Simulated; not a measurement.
## Electronic structure of NiO2 (slab) in real space

Input file:

```
crystal:
  lattice:
    - [2.8111734025, 0.0, 0.0]
    - [-1.4055867013, 2.4345350049, 0.0]
    - [0.0, 0.0, 21.2823653132]
  atoms:
    - { symbol: O, position: [0.9966341165, 0.993268233, 0.2114426632] }
    - { symbol: Ni, position: [0.3299656466, 0.6599312932, 0.2558734073] }
    - { symbol: O, position: [0.6632971767, 0.3265943535, 0.3003041515] }
    - { symbol: O, position: [0.6632971767, 0.6599276868, 0.4318684752] }
    - { symbol: Ni, position: [-0.0033712931, 0.3265907471, 0.4762992194] }
    - { symbol: O, position: [0.329960237, -0.0067461926, 0.5207299635] }
basis:
  ecutwfc: 420
kpoints:
  mp_grid: { grid: [12, 12, 1] }
hamiltonian:
  xc: pbe
  dispersion: d3bj
scf:
  occupations: { method: gaussian, width: 0.05 }
output:
  forces: true
  eigenvalues: true
  write_density: true
  write_potential: true
  elf: true
  volumetric_format: npy
efield:
  axis: 3
  dipole_correction: true
  ramp_width: 0.04
```

Run with:

```sh
dft run input.yaml --threads 1 --pin off --max-ram 3072MiB --backend cpu --events-out ev --progress --plain --runs-dir out
```

Computed without spin polarisation.

Method: DFT PBE+D3(BJ), scalar-relativistic, plane waves, PAW.

The density is the valence pseudo-density of a PAW calculation; it isn't the true density close to the nuclei.

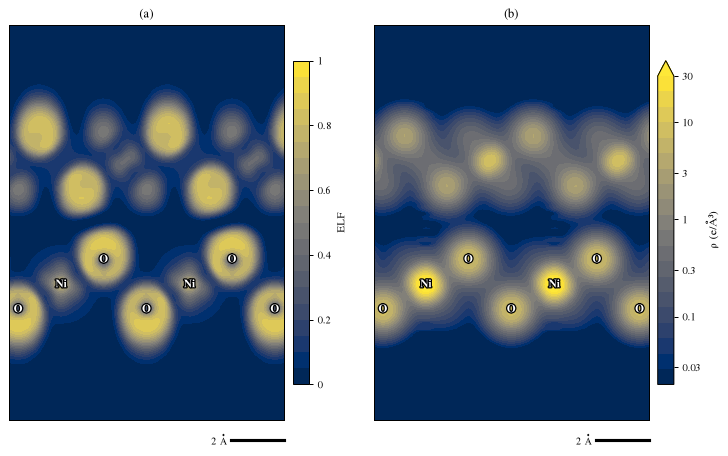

Figure 1. (a) electron localisation function; (b) valence electron density on the (110) plane of the calculation cell, a cut from vacuum to vacuum.

**What do the fields say about this system?**

- The section cuts through O and Ni sites.
- Atoms just off the plane (O, 0.5 Å away and Ni, 0.5 Å away) can leave unmarked features too.
- Ni–O (1.88 Å): ρ is about 0.81 e/Å³ halfway; the ELF peaks at about 0.85 in the valence shell of O, 0.6 Å from its nucleus, and is about 0.30 at the midpoint; no localised pair shows between them.
- The density dies away to nearly zero in the vacuum.
- The features right at Ni lie inside the PAW spheres, where the map follows smoothed inner orbitals and isn't to be read closely.

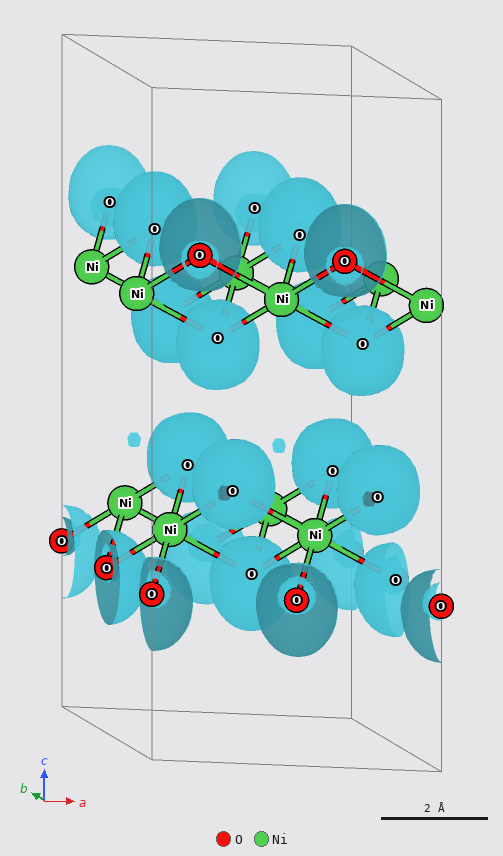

Figure 2. Isosurface of the ELF at 0.7 (cyan), seen slightly off an axis. Only the valence region is drawn (cores and ρ < 0.01 e/Å³ removed). Sticks mark near contacts.

**What do the ELF domains correspond to?**

The surface consists of four regions wrapped around O (the valence shell of each), counted in one cell of 6 atoms. Counts are for one cell; the picture repeats the cell along the surface.

**Does the calculation make it a metal, or give it a gap?**

It is gapped, with a Kohn–Sham gap of 1.1 eV at the computed k-points, an upper bound to the gap of this method.

Timing: the PBE+D3(BJ) single point behind this (6 atoms in its input) took 58 s (wall time) on one thread of AMD EPYC 7R43 (Zen 3), with a peak memory of 0.57 GiB. The host was shared, and the program was a development build.
